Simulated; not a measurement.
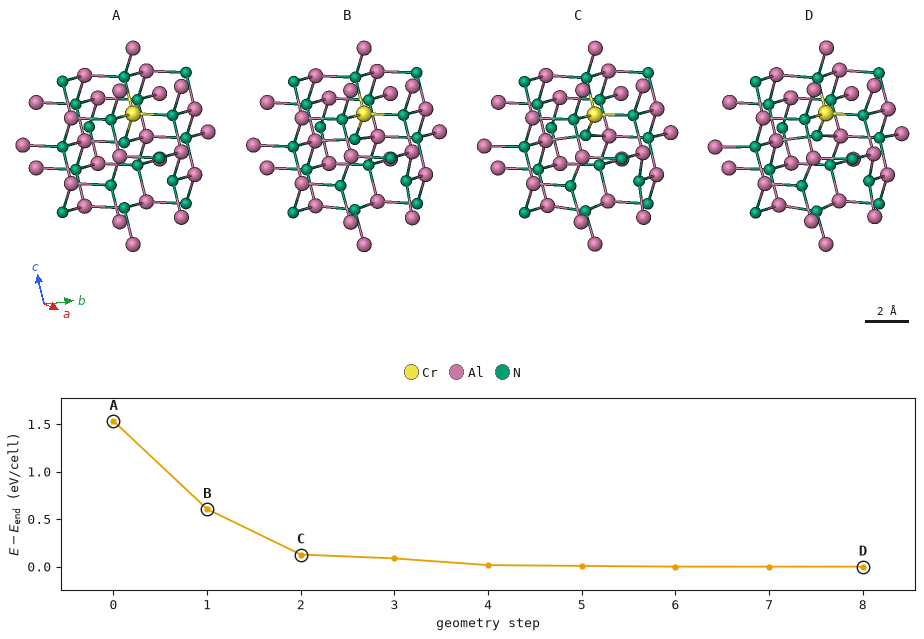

Frames of a relaxation of a defect cell of composition Al$_{14}$CrN$_{16}$, marked on the history of the run. The picture is a ball-and-stick view of the atoms within 5.0 Å of the atom that moves most (axes of the conventional cell (2 times the calculation's cell) (origin shifted)), seen slightly off an axis. Lengths and directions refer to the drawn axes.

Case: Cr on a Al site beside a Al vacancy, charge +0, atoms relaxed.

The calculation used DFT PBE, scalar-relativistic, plane waves, PAW.

Input
```yaml
crystal:
  lattice:
    - [4.4031742003, -4.4031742003, -4.4031742003]
    - [-4.4031742003, -4.4031742003, 4.4031742003]
    - [-4.4031742003, 4.4031742003, -4.4031742003]
  atoms:
    - { symbol: Cr, position: [0.25, 0.25, 0.5], spin: 3.0 }
    - { symbol: Al, position: [0.25, 0.75, 0.0] }
    - { symbol: Al, position: [0.0, 0.25, 0.75] }
    - { symbol: Al, position: [0.25, 0.0, 0.75] }
    - { symbol: Al, position: [0.0, 0.5, 0.5] }
    - { symbol: Al, position: [0.0, 0.75, 0.25] }
    - { symbol: Al, position: [0.75, 0.25, 0.0] }
    - { symbol: Al, position: [1.0, 1.0, 1.0] }
    - { symbol: Al, position: [0.75, 0.5, 0.75] }
    - { symbol: Al, position: [0.75, 0.75, 0.5] }
    - { symbol: Al, position: [0.5, 0.25, 0.25] }
    - { symbol: Al, position: [0.75, 0.0, 0.25] }
    - { symbol: Al, position: [0.5, 0.5, 0.0] }
    - { symbol: Al, position: [0.5, 0.75, 0.75] }
    - { symbol: Al, position: [0.5, 0.0, 0.5] }
    - { symbol: "N", position: [0.0, 0.25, 0.5] }
    - { symbol: "N", position: [0.0, 0.5, 0.25] }
    - { symbol: "N", position: [0.0, 0.75, 0.0] }
    - { symbol: "N", position: [0.75, 0.25, 0.75] }
    - { symbol: "N", position: [0.0, 0.0, 0.75] }
    - { symbol: "N", position: [0.75, 0.5, 0.5] }
    - { symbol: "N", position: [0.75, 0.75, 0.25] }
    - { symbol: "N", position: [0.5, 0.25, 0.0] }
    - { symbol: "N", position: [0.75, 0.0, 0.0] }
    - { symbol: "N", position: [0.5, 0.5, 0.75] }
    - { symbol: "N", position: [0.5, 0.75, 0.5] }
    - { symbol: "N", position: [0.25, 0.25, 0.25] }
    - { symbol: "N", position: [0.5, 0.0, 0.25] }
    - { symbol: "N", position: [0.25, 0.5, 0.0] }
    - { symbol: "N", position: [0.25, 0.75, 0.75] }
    - { symbol: "N", position: [0.25, 0.0, 0.5] }
basis:
  ecutwfc: 420
  xc_grid: 2
kpoints:
  mp_grid: { grid: [2, 2, 2], shift: [0.5, 0.5, 0.5] }
hamiltonian:
  xc: pbe
scf:
  occupations: { method: gaussian, width: 0.02 }
output:
  forces: true
  stress: false
  eigenvalues: true
  populations: true
  write_density: true
  write_potential: true
  elf: true
  volumetric_format: npy
magnetization:
  spin_polarized: true
relax:
  adjacent_minimum: "off"
  f_tol: 0.02
  max_steps: 60
```

Launched with:
```bash
dft run input.yaml --threads 4 --pin off --max-ram 8192MiB --backend cpu --events-out ev --progress --plain --runs-dir out
```

Describe the path.

Answer. The atom that moves furthest is N27 (0.32 Å along [1 0 2]). By element the largest moves are N 0.32 Å, Al 0.10 Å, Cr 0.02 Å. The cell doesn't change. Among the contacts that change: Cr1–N27 1.907 → 1.677 Å, Al13–N25 1.907 → 2.059 Å, Al14–N25 1.907 → 2.028 Å, Cr1–N16 1.907 → 1.797 Å. Bond angles that change, for instance: N27–Al11–N28 109.5° → 99.3°, Cr1–N27–Al8 109.5° → 118.8°, N25–Al13–N29 109.5° → 101.5°. Over 8 geometry steps the energy falls by 1.534 eV per cell of the calculation. Largest force component: 2.3 eV/Å at the start, 0.013 eV/Å at the end. The program noted that the starting moments weren't kept. The run took 38 s on 4 threads of AMD EPYC 9R45 96-Core Processor (Zen 5) (shared host), peak memory 1.2 GiB. From step 0 to 1: N27 moves most (0.15 Å), energy −0.927 eV per cell of the calculation. From step 1 to 2: N27 moves most (0.18 Å), energy −0.479 eV per cell of the calculation. From step 2 to 8: Cr1 moves most (0.07 Å), energy −0.128 eV per cell of the calculation.

```csv
step,"E − E(0), meV/atom","largest force component, eV/Å"
0,0.00,2.3436
1,-29.91,1.4251
2,-45.35,1.3859
3,-46.66,0.9813
4,-48.95,0.1901
5,-49.21,0.2211
6,-49.45,0.0463
7,-49.46,0.0369
8,-49.47,0.0129
```

Limits of the set-up: the periodic images lie only 7.6 Å apart, so the values are limited by the cell's size.
